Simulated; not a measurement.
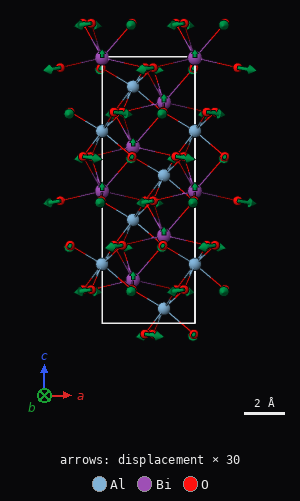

A relaxation of crystalline AlBiO3 (built on the database structure type). The starting structure is drawn; green arrows show the displacements (the part carried along by the change of the cell is left out), magnified 30 times.

A ball-and-stick model of the conventional cell (3 times the calculation's cell), seen along the b axis. Lengths and directions refer to the drawn axes.

Theory: DFT, r2SCAN, plane waves, PAW. Settings: plane-wave cutoff 500 eV; k-point mesh 6 × 6 × 6; occupations fermi dirac; smearing width 0.02 eV; no spin polarisation; cell and atoms relaxed; force threshold 0.005 eV/Å.

### What did the optimiser do to the structure, and how much energy did it gain?

The energy falls by 69.8 meV per cell of the calculation in 6 accepted moves (7 points after the start). The largest force component goes from 0.34 to 0.0006 eV/Å. The pressure goes from −5.74 to 0.01 GPa. The SCF was repeated once at an unchanged geometry on a basis and grid sized afresh for the cell, which shifted the energy by 1.6 meV per cell of the calculation at most. The largest moves relative to the cell, 0.038 Å, are those of O atoms. Largest moves by element: O 0.038 Å, Bi 0.016 Å, Al 0.001 Å. The volume changes by −2.8 %, with a = b 5.424 → 5.372 Å (−1.0 %), c 13.482 → 13.357 Å (−0.9 %). Some distances before and after: Bi–O 2.330 → 2.286 Å, Al–O 1.895 → 1.872 Å, Al–O 2.002 → 1.980 Å, Bi–O 2.523 → 2.540 Å. The space group stays R3c (No. 161).

The r2SCAN relaxation behind this (10 atoms in its input) needed 2.5 min of wall time on 4 threads of Intel Xeon at 2.5 GHz (Skylake/Cascade Lake), with a peak memory of 0.75 GiB. Launch command: `dft run input.yaml --threads 4 --pin off --max-ram 6451MiB --backend cpu --events-out ev --progress --plain --runs-dir out`. The host was shared, so the time is rough. The program was a development build.
